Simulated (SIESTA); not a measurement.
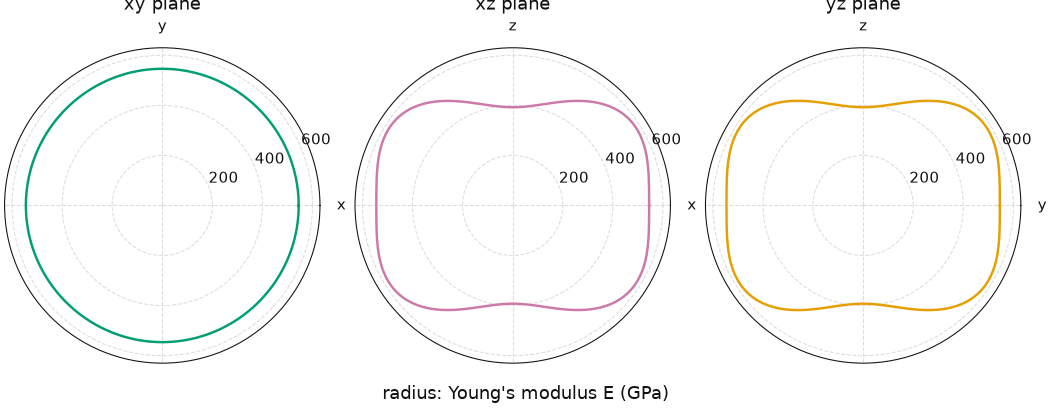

The picture above shows the Young's modulus as a function of direction in the xy, xz and yz planes.

How it was computed, with SIESTA 5.4.2: DFT in numerical atomic orbitals with pseudopotentials, no spin polarisation; elastic constants in Voigt order on the axes of the given cell. Level: PBEsol.

For which of these solids was it computed?
A. BeTe, F-43m (No. 216), 22.1 Å³/atom
B. MgO, Fm-3m (No. 225), 9.5 Å³/atom
C. ZrB₂, P6/mmm (No. 191), 10.1 Å³/atom

Answer. C, ZrB₂: E along x, y, z: 545, 546, 392 GPa. The others give: MgO, E along x, y, z: 271, 271, 271 GPa; BeTe, E along x, y, z: 85.5, 85.5, 85.5 GPa.

For BeTe, limits of the calculation: mulliken charges of long orbitals; short basis over semicore shells.

For MgO, limits of the calculation: mulliken charges of long orbitals.

For ZrB₂, limits of the calculation: mulliken charges of long orbitals.

Timing: 3 timed runs behind this (PBEsol elastic-constant; inputs of 2 to 3 atoms) needed 8.5 to 33 min of wall time each, on one thread of various Intel Xeon processors. The hosts were shared, so the times are rough.
